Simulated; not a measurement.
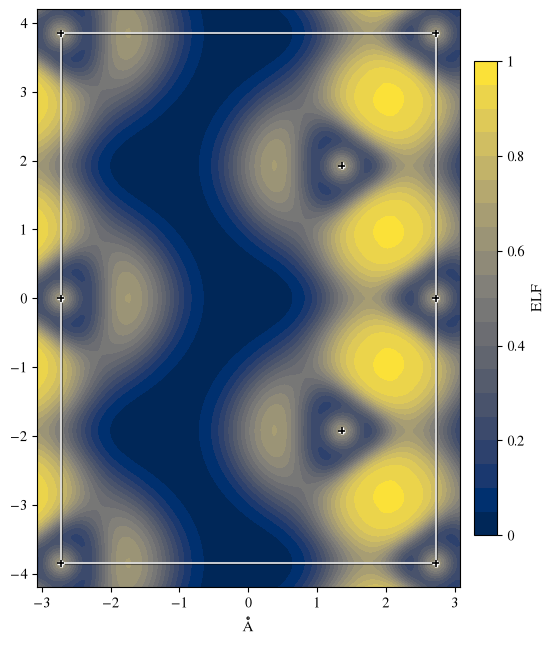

The electron localisation function on a plane through atoms (crosses mark nuclei in the plane).

Method: DFT r2SCAN, scalar-relativistic, plane waves, PAW.

Candidates:
A. Si, a = 5.44 Å, b = 5.44 Å, c = 5.44 Å, α = 90.00°, β = 90.00°, γ = 90.00°. Space group Fd-3m.
B. HfS₃, a = 5.14 Å, b = 3.61 Å, c = 9.23 Å, α = 90.00°, β = 97.45°, γ = 90.00°. Space group P2₁/m; a cell that goes back to a database of computed crystals (as listed there, or changed since), not necessarily the ambient phase.

Which system is this?

Answer. Candidate A: Si on the (011) plane of the conventional cell, which holds Si. Si–Si (2.36 Å): the ELF peaks at about 0.95 between the atoms, as expected for a covalent bond.

Of two timed runs behind this (r2SCAN cell relaxation), the shorter took 4.4 s of wall time and the longer 2.8 min, on 2 threads of Arm Neoverse V2 or Intel Xeon 6975P-C (Granite Rapids). Shared hosts; development build.
